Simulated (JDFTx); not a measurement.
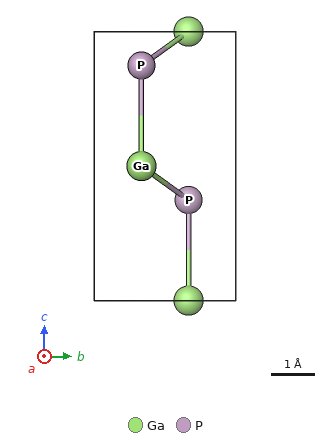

**Figure 1.** The structure as given in the input (ball-and-stick view of the cell of the calculation, along the a axis). Near neighbours in the crystal (not all of them lie inside the picture): Ga has 4 P at 2.36 to 2.37 Å; P has 4 Ga at 2.36 to 2.37 Å.

**Run report: GaP, band-structure run**

The run: band-structure run of GaP (4 atoms in the cell). Method and program: Kohn-Sham DFT of a periodic cell, PBEsol, PseudoDojo-SR-PBEsol-0.4.1-standard, no spin polarisation (JDFTx 1.7.0 (patched build)).

The structure derives from a Materials Project entry.

Output
```
*************** JDFTx 1.7.0 (patched build) ***************

Input parsed successfully to the following command list (including defaults):
[... the input with its defaults ...]

---------- Initializing the Grid ----------
R =
[       7.2598      -3.6299            0  ]
[            0      6.28717            0  ]
[            0            0      11.9675  ]
unit cell volume = 546.24
G =
[   0.865477   0.499683         -0  ]
[          0   0.999366          0  ]
[          0         -0    0.52502  ]
Minimum fftbox size, Smin = [  60  60  100  ]
Chosen fftbox size, S = [  60  60  100  ]

---------- Initializing tighter grid for wavefunction operations ----------
R =
[       7.2598      -3.6299            0  ]
[            0      6.28717            0  ]
[            0            0      11.9675  ]
unit cell volume = 546.24
G =
[   0.865477   0.499683         -0  ]
[          0   0.999366          0  ]
[          0         -0    0.52502  ]
Minimum fftbox size, Smin = [  44  44  72  ]
Chosen fftbox size, S = [  48  48  72  ]

---------- Exchange Correlation functional ----------
Initalized PBEsol GGA exchange.
Initalized PBEsol GGA correlation.

---------- Setting up pseudopotentials ----------
Width of ionic core gaussian charges (only for fluid interactions / plotting) set to 0

Reading pseudopotential file 'pseudo/Ga.upf':
  'Ga' pseudopotential, 'PBESOL' functional
  Generated using ONCVPSP code by D. R. Hamann
  13 valence electrons, 3 orbitals, 6 projectors, 1001 radial grid points, with lMax = 2
    3D    l: 2   occupation: 10.0   eigenvalue: -0.704192
    4S    l: 0   occupation:  2.0   eigenvalue: -0.329374
    4P    l: 1   occupation:  1.0   eigenvalue: -0.094479
  Core radius for overlap checks: 1.84 bohrs.

Reading pseudopotential file 'pseudo/P.upf':
  'P' pseudopotential, 'PBESOL' functional
  Generated using ONCVPSP code by D. R. Hamann
  5 valence electrons, 2 orbitals, 6 projectors, 1001 radial grid points, with lMax = 2
    3S    l: 0   occupation:  2.0   eigenvalue: -0.511448
    3P    l: 1   occupation:  3.0   eigenvalue: -0.201377
  Core radius for overlap checks: 1.66 bohrs.

Initialized 2 species with 4 total atoms.

Folded 50 k-points by 1x1x1 to 50 k-points.

---------- Setting up k-points, bands, fillings ----------
No reducable k-points.
Computing the number of bands and number of electrons
Calculating initial fillings.
nElectrons:  36.000000   nBands: 25   nStates: 50

----- Setting up reduced wavefunction bases (one per k-point) -----
average nbasis = 6600.520 , ideal nbasis = 6600.354

---------- Setting up ewald sum ----------
Optimum gaussian width for ewald sums = 2.588379 bohr.
Real space sum over 1089 unit cells with max indices [  5  5  4  ]
Reciprocal space sum over 2873 terms with max indices [  6  6  8  ]

---------- Allocating electronic variables ----------
Reading n from file 'run.n' ... done
Initializing wave functions:  linear combination of atomic orbitals

----------- Band structure minimization -------------
Minimization will be done independently for each quantum number.

---- Minimization of quantum number:     0  [ +0.0000000 +0.0000000 +0.0000000 ]  0.040000000 ----
BandDavidson: Iter:   0  Eband: +0.070061278646779
BandDavidson: Iter:   1  Eband: +0.056488914103401  dEband: -1.357236e-02
BandDavidson: Iter:   2  Eband: +0.054227716513628  dEband: -2.261198e-03
BandDavidson: Iter:   3  Eband: +0.053823011420457  dEband: -4.047051e-04
[... 758 lines of inner loops ...]
BandDavidson: Iter:  10  Eband: +0.050081633618191  dEband: -1.284917e-06
BandDavidson: Iter:  11  Eband: +0.050081064278796  dEband: -5.693394e-07
BandDavidson: Converged (dEband<1.000000e-06)
	FillingsUpdate:  mu: +0.304153991  nElectrons: 36.000000

Dumping 'bands.eigStats' ...
	eMin: -0.263527 at state 6 ( [ +0.500000 +0.000000 +0.000000 ] spin 0 )
	HOMO: +0.280185 at state 0 ( [ +0.000000 +0.000000 +0.000000 ] spin 0 )
	mu  : +0.304154
	LUMO: +0.326906 at state 17 ( [ +0.000000 +0.000000 +0.000000 ] spin 0 )
	eMax: +0.615248 at state 43 ( [ +0.500000 +0.000000 +0.166667 ] spin 0 )
	HOMO-LUMO gap: +0.046721
	Optical gap  : +0.046721 at state 17 ( [ +0.000000 +0.000000 +0.000000 ] spin 0 )
Done!
```

The run was set up as follows.

Input
```
include GaP.lattice
coords-type Lattice
include GaP.ionpos

ion-species pseudo/Ga.upf
ion-species pseudo/P.upf
elec-cutoff 40 320
elec-ex-corr gga-PBEsol
elec-smearing Fermi 0.0018374661
elec-n-bands 25
electronic-minimize nIterations 30 energyDiffThreshold 1e-06
davidson-band-ratio 1.3
forces-output-coords Cartesian
include path.kpoints
symmetries none
fix-electron-density run.$VAR

dump-name bands.$VAR
dump End Ecomponents EigStats BandEigs Kpoints Forces
```

File GaP.lattice
```
lattice \
    7.2597965397    -3.6298982698     0.0000000000 \
    0.0000000000     6.2871682298     0.0000000000 \
    0.0000000000     0.0000000000    11.9675084254
```

File GaP.ionpos
```
ion Ga     0.3333333333     0.6666666667     0.0000544900 1
ion Ga     0.6666666667     0.3333333333     0.5000544900 1
ion P      0.3333333333     0.6666666667     0.3739455100 1
ion P      0.6666666667     0.3333333333     0.8739455100 1
```

File path.kpoints
```
kpoint +0.0000000000 +0.0000000000 +0.0000000000 0.020000000000
kpoint +0.0833333333 +0.0000000000 +0.0000000000 0.020000000000
kpoint +0.1666666667 +0.0000000000 +0.0000000000 0.020000000000
kpoint +0.2500000000 +0.0000000000 +0.0000000000 0.020000000000
kpoint +0.3333333333 +0.0000000000 +0.0000000000 0.020000000000
kpoint +0.4166666667 +0.0000000000 +0.0000000000 0.020000000000
kpoint +0.5000000000 +0.0000000000 +0.0000000000 0.020000000000
kpoint +0.4444444444 +0.1111111111 +0.0000000000 0.020000000000
kpoint +0.3888888889 +0.2222222222 +0.0000000000 0.020000000000
kpoint +0.3333333333 +0.3333333333 +0.0000000000 0.020000000000
kpoint +0.2916666667 +0.2916666667 +0.0000000000 0.020000000000
kpoint +0.2500000000 +0.2500000000 +0.0000000000 0.020000000000
kpoint +0.2083333333 +0.2083333333 +0.0000000000 0.020000000000
kpoint +0.1666666667 +0.1666666667 +0.0000000000 0.020000000000
kpoint +0.1250000000 +0.1250000000 +0.0000000000 0.020000000000
kpoint +0.0833333333 +0.0833333333 +0.0000000000 0.020000000000
kpoint +0.0416666667 +0.0416666667 +0.0000000000 0.020000000000
kpoint +0.0000000000 +0.0000000000 +0.0000000000 0.020000000000
kpoint +0.0000000000 +0.0000000000 +0.1666666667 0.020000000000
kpoint +0.0000000000 +0.0000000000 +0.3333333333 0.020000000000
kpoint +0.0000000000 +0.0000000000 +0.5000000000 0.020000000000
kpoint +0.0714285714 +0.0000000000 +0.5000000000 0.020000000000
kpoint +0.1428571429 +0.0000000000 +0.5000000000 0.020000000000
kpoint +0.2142857143 +0.0000000000 +0.5000000000 0.020000000000
kpoint +0.2857142857 +0.0000000000 +0.5000000000 0.020000000000
kpoint +0.3571428571 +0.0000000000 +0.5000000000 0.020000000000
kpoint +0.4285714286 +0.0000000000 +0.5000000000 0.020000000000
kpoint +0.5000000000 +0.0000000000 +0.5000000000 0.020000000000
kpoint +0.4583333333 +0.0833333333 +0.5000000000 0.020000000000
kpoint +0.4166666667 +0.1666666667 +0.5000000000 0.020000000000
kpoint +0.3750000000 +0.2500000000 +0.5000000000 0.020000000000
kpoint +0.3333333333 +0.3333333333 +0.5000000000 0.020000000000
kpoint +0.2962962963 +0.2962962963 +0.5000000000 0.020000000000
kpoint +0.2592592593 +0.2592592593 +0.5000000000 0.020000000000
kpoint +0.2222222222 +0.2222222222 +0.5000000000 0.020000000000
kpoint +0.1851851852 +0.1851851852 +0.5000000000 0.020000000000
kpoint +0.1481481481 +0.1481481481 +0.5000000000 0.020000000000
kpoint +0.1111111111 +0.1111111111 +0.5000000000 0.020000000000
kpoint +0.0740740741 +0.0740740741 +0.5000000000 0.020000000000
kpoint +0.0370370370 +0.0370370370 +0.5000000000 0.020000000000
kpoint +0.0000000000 +0.0000000000 +0.5000000000 0.020000000000
kpoint +0.5000000000 +0.0000000000 +0.5000000000 0.020000000000
kpoint +0.5000000000 +0.0000000000 +0.3333333333 0.020000000000
kpoint +0.5000000000 +0.0000000000 +0.1666666667 0.020000000000
kpoint +0.5000000000 +0.0000000000 +0.0000000000 0.020000000000
kpoint +0.3333333333 +0.3333333333 +0.0000000000 0.020000000000
kpoint +0.3333333333 +0.3333333333 +0.1250000000 0.020000000000
kpoint +0.3333333333 +0.3333333333 +0.2500000000 0.020000000000
kpoint +0.3333333333 +0.3333333333 +0.3750000000 0.020000000000
kpoint +0.3333333333 +0.3333333333 +0.5000000000 0.020000000000
```

Launched with:
```bash
jdftx -c 1 -i bands.in -o bands.out
```

Results in brief

| quantity | value |
| --- | --- |
| outcome | converged |
| space group (tolerance 0.01 Å) | P6₃mc (186) |
| electrons treated | 36 |
| gap on the band path | 1.27 eV |
| hardware | 1 thread of Intel Xeon @ 2.50GHz (Skylake/Cascade Lake), 16 GiB of memory available, shared host |
| wall time | 2 min |
| peak memory | 0.23 GiB |
